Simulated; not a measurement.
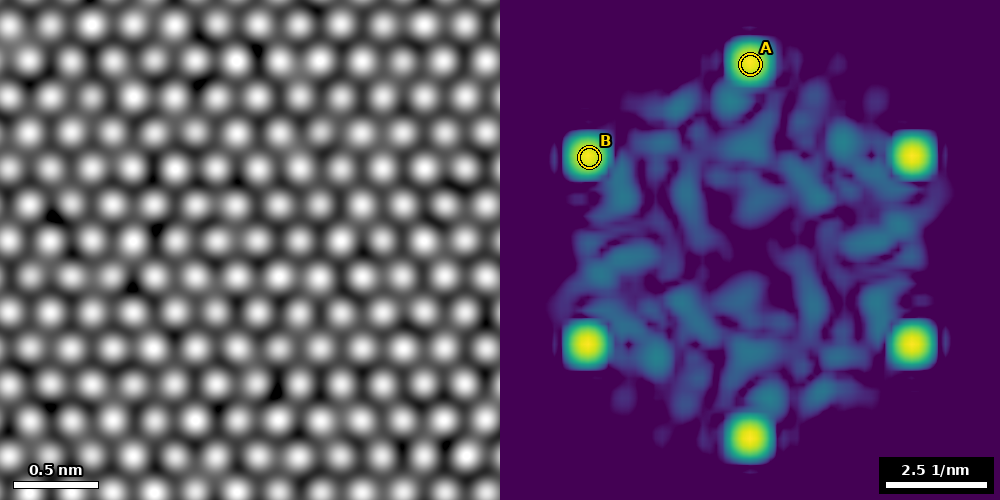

Dark-field STEM-like image of MnRh (Pm-3m, No. 221) along [111]. The image is simulated as a sum over atoms of Z^1.7, blurred by a 1.28 Å probe (no channelling). The probe carries 15 % of its weight in a tail 2.5 times as wide. The display is stretched by a gamma of 0.65; percentages refer to the linear signal. The speckle of an amorphous layer was added. Structure used: the input geometry of an electronic-structure calculation (not necessarily at equilibrium).

The right panel is the modulus of the image's Fourier transform on a logarithmic scale.

a = 3.051 Å, b = 3.051 Å, c = 3.051 Å, α = 90.00°, β = 90.00°, γ = 90.00°

Q: Index the marked spots and give their plane spacings (the zone axis points at the viewer; indices equivalent by symmetry, or all signs reversed, are as good).

A: (0 1 -1), d = 2.16 Å; B: (-1 1 0), d = 2.16 Å. A and B enclose 60°, and every spot obeys the zone law hu + kv + lw = 0 for [111].

Run time: the calculation behind this (2 atoms in its input) took 2.9 s (wall time) on 2 threads of Intel Xeon Platinum 8488C (Sapphire Rapids), with a peak memory of 0.37 GiB. The host was shared with other jobs. The program was a development build.
